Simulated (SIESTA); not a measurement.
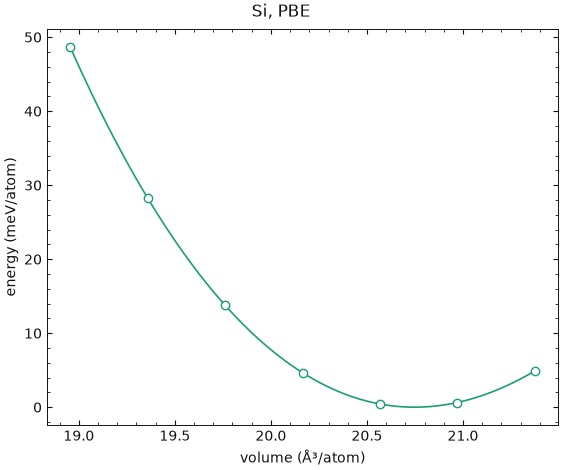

The plot gives the computed energy against volume for Si, space group Fd-3m (No. 227).

Structure:
```cif
data_structure
_symmetry_space_group_name_H-M 'P 1'
_symmetry_Int_Tables_number 1
_cell_length_a 3.8493
_cell_length_b 3.8493
_cell_length_c 3.8493
_cell_angle_alpha 60.000
_cell_angle_beta 60.000
_cell_angle_gamma 60.000
_cell_volume 40.33
loop_
_atom_site_label
_atom_site_type_symbol
_atom_site_fract_x
_atom_site_fract_y
_atom_site_fract_z
_atom_site_occupancy
Si1 Si 0.50000 0.50000 0.50000 1
Si2 Si 0.75000 0.75000 0.75000 1
```

Method: DFT in numerical atomic orbitals with pseudopotentials, no spin polarisation; energies at scaled volumes of the given cell, shape and fractions fixed, counted from the fit's minimum, third-order Birch-Murnaghan fit (SIESTA 5.4.2). Level: PBE.

- k mesh: 8×8×8
- occupations: Fermi–Dirac
- smearing width: 0.05 eV
- potentials: PseudoDojo 0.4 standard, converted to PSML, two zetas on semicore shells
- program settings: basis DZP, mesh cutoff 500 Ry

From this curve and the settings, what does the calculation give for the pressure at the same points?

The pressure falls from 9.43 GPa at volume 18.95 Å³/atom to −2.44 GPa at 21.37 Å³/atom, and changes sign near 20.76 Å³/atom.

```
volume (Å³/atom)  pressure (GPa)
           18.95            9.43
           19.36            6.87
           19.76            4.68
           20.16            2.62
           20.57            0.78
           20.97           -0.90
           21.37           -2.44
```

Caveats: mulliken charges mean little with such far-reaching orbitals.

A run of the PBE equation of state behind this (2 atoms in its input) took 10 min on one thread of Intel Xeon at 2.5 GHz (Skylake/Cascade Lake). The host was shared with other jobs.
